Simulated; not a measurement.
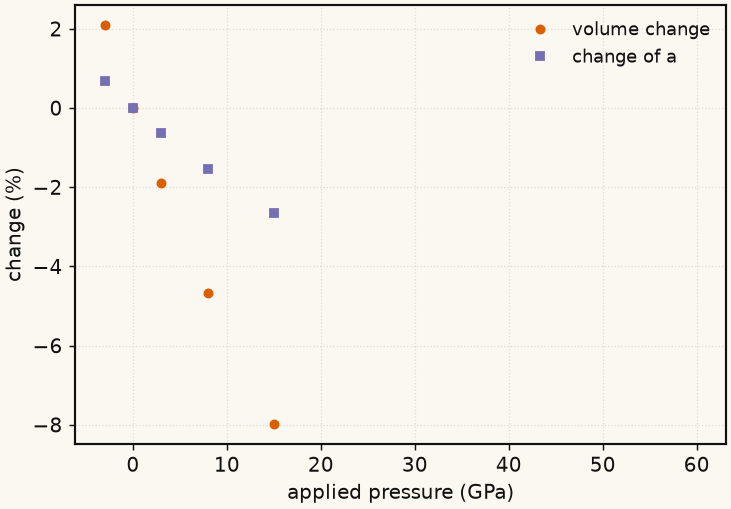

Plotted: volume change and change of a against applied pressure for TiSi₂, space group Fddd (No. 70).

Cell as given: a = 5.898 Å, b = 4.870 Å, c = 4.733 Å, α = 75.76°, β = 53.16°, γ = 51.07°; 6 atoms.

How it was computed, with an electronic-structure code: volume, enthalpy and cell of a crystal along a series of hydrostatic pressures at zero temperature, keeping its symmetry; changes are against the given cell; the k mesh follows the cell and the gap; plane waves with PAW datasets, Γ-centred k mesh. Level: PBEsol, no spin polarisation.

- wave cutoff: 420 eV
- occupations: Gaussian
- k mesh at zero pressure: 10×10×10
- smearing width at zero pressure: 0.1 eV

The points at applied pressure 30 GPa and 60 GPa are left out of the plot. What values does the calculation give there?

```csv
applied pressure (GPa),volume change (%),change of a (%)
30,-13.55,-4.63
60,-21.31,-7.54
```

Run times: 7 timed runs behind this (inputs of 6 atoms) needed 59 s to 2.9 min of wall time each (median 66 s), on one thread of Intel Xeon Platinum 8488C (Sapphire Rapids). For example: PBEsol cell relaxation, 2.9 min. The hosts were shared, so the times are rough. The program was a development build.
